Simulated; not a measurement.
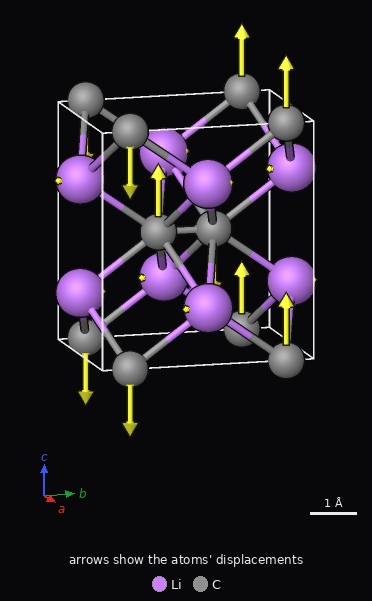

Phonons of a crystal of LiC, at the zone centre. The optical levels lie at 290, 312, 346, 372, 374, 412, 431, 468, 1886 cm⁻¹. One mode is drawn. The yellow arrows are the displacements of the atoms (eigenvector over the root of the mass), of arbitrary overall length and sign. A ball-and-stick model of the conventional cell (2 times the calculation's cell), seen slightly off an axis. Lengths and directions refer to the drawn axes.

Computed with DFT PBEsol, scalar-relativistic, plane waves, PAW. (plane-wave cutoff 420 eV; k-point mesh 8 × 8 × 8; occupations fixed; no spin polarisation)

Frequencies are those without the non-analytic (LO–TO) term.

### To which level does it belong?

The level at 290 cm⁻¹. This is the B₃g mode, the lowest optical level, Raman-active by symmetry. Atoms of one kind move against one another, with no net shift of any sublattice; the kinetic energy is shared as C 99 %, Li 1 %.

The PBEsol phonon run behind this took 23 min of wall time on one thread of Arm Neoverse V2, with a peak memory of 2.9 GiB. Command: `dft run input.yaml --threads 1 --pin off --max-ram 4096MiB --backend cpu --events-out ev --progress --plain --runs-dir out`. The host was shared with other jobs. The program was a development build.
